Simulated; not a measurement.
System: C, space group R-3m (No. 166).

The given structure:
```yaml
crystal:
  lattice:
    - [-2.51134, 0.00000, 0.00000]
    - [-1.25567, -2.17488, 0.00000]
    - [1.25567, 0.72496, 10.33600]
  atoms:
    - { symbol: C, position: [0.02482, 0.02482, 0.67385] }
    - { symbol: C, position: [0.97518, 0.97518, 0.52495] }
    - { symbol: C, position: [0.10870, 0.10870, 0.92549] }
    - { symbol: C, position: [0.89130, 0.89130, 0.27331] }
    - { symbol: C, position: [0.15837, 0.15837, 0.07451] }
    - { symbol: C, position: [0.84163, 0.84163, 0.12429] }
    - { symbol: C, position: [0.37485, 0.37485, 0.72396] }
    - { symbol: C, position: [0.62515, 0.62515, 0.47484] }
    - { symbol: C, position: [0.42533, 0.42533, 0.87540] }
    - { symbol: C, position: [0.57467, 0.57467, 0.32340] }
```

Computed with an electronic-structure code: rigid opening of a crystal across a plane by lengthening cell vector c along the normal, one cut a cell, unrelaxed, by plane-wave density functional theory with PAW datasets, free energies less that of the undisturbed cell; scalar-relativistic. Level: r2SCAN, no spin polarisation.

```tsv
setting	value
wave cutoff	500 eV
k mesh	10×10×3
occupations	Gaussian
smearing width	0.05 eV
k shift	(0, 0, 0) (mesh steps)
start	relaxed
height of the cut	0 (fraction of cell vector c)
```

Predict the separation energy, traction and gap on the k mesh against opening. The opening takes the values −0.30, −0.15, 0.00, 0.25, 0.50, 0.75, 1.00, 1.50, 2.00, 3.00, 6.00 Å.

The energy levels off at about 15900 mJ/m², the work of separating the two rigid halves, or 7930 mJ/m² for each new face on average. The energy rises on both sides of the starting structure, which is therefore a minimum along this path. The separation energy is 5772.3 mJ/m² at opening −0.30 Å and 15850.6 mJ/m² at 6.00 Å; the lowest computed point is at opening 0.00 Å (0.0 mJ/m²), in a single well. The traction goes from −506 GPa at opening −0.30 Å to 0 GPa at 6.00 Å, not monotonically, with a high of 109 GPa at 0.50 Å.

```json
{"opening (Å)": "-0.30", "separation energy (mJ/m²)": "5772.3", "traction (GPa)": "-506", "gap on the k mesh (eV)": "4.236"}
{"opening (Å)": "-0.15", "separation energy (mJ/m²)": "1066.4", "traction (GPa)": "-163", "gap on the k mesh (eV)": "4.575"}
{"opening (Å)": "0.00", "separation energy (mJ/m²)": "0.0", "traction (GPa)": "0", "gap on the k mesh (eV)": "4.720"}
{"opening (Å)": "0.25", "separation energy (mJ/m²)": "1481.0", "traction (GPa)": "95", "gap on the k mesh (eV)": "4.477"}
{"opening (Å)": "0.50", "separation energy (mJ/m²)": "4118.1", "traction (GPa)": "109", "gap on the k mesh (eV)": "3.314"}
{"opening (Å)": "0.75", "separation energy (mJ/m²)": "6730.8", "traction (GPa)": "98", "gap on the k mesh (eV)": "2.179"}
{"opening (Å)": "1.00", "separation energy (mJ/m²)": "8996.2", "traction (GPa)": "82", "gap on the k mesh (eV)": "1.360"}
{"opening (Å)": "1.50", "separation energy (mJ/m²)": "12305.0", "traction (GPa)": "51", "gap on the k mesh (eV)": "0.392"}
{"opening (Å)": "2.00", "separation energy (mJ/m²)": "14240.9", "traction (GPa)": "28", "gap on the k mesh (eV)": "0.000"}
{"opening (Å)": "3.00", "separation energy (mJ/m²)": "15654.1", "traction (GPa)": "5", "gap on the k mesh (eV)": "0.000"}
{"opening (Å)": "6.00", "separation energy (mJ/m²)": "15850.6", "traction (GPa)": "0", "gap on the k mesh (eV)": "0.000"}
```

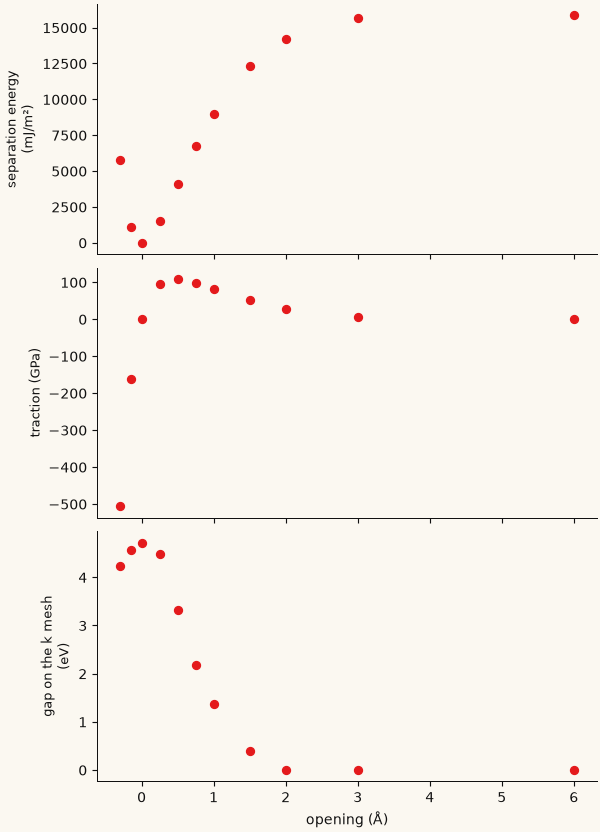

Keep in mind: gap closes along the scan on a mesh chosen for the insulator; odd k mesh can miss points on the zone edge.

Time and hardware: 11 of the runs behind this (r2SCAN single point; inputs of 10 atoms) took 8.2 to 31 s of wall time each (median 15 s), on 2 threads of Intel Xeon Platinum 8375C (Ice Lake). Launch command: `dft run input.yaml --threads 2 --pin off --max-ram 5120MiB --backend cpu --events-out ev --progress --plain --runs-dir out`. The hosts were shared, and the program was a development build.
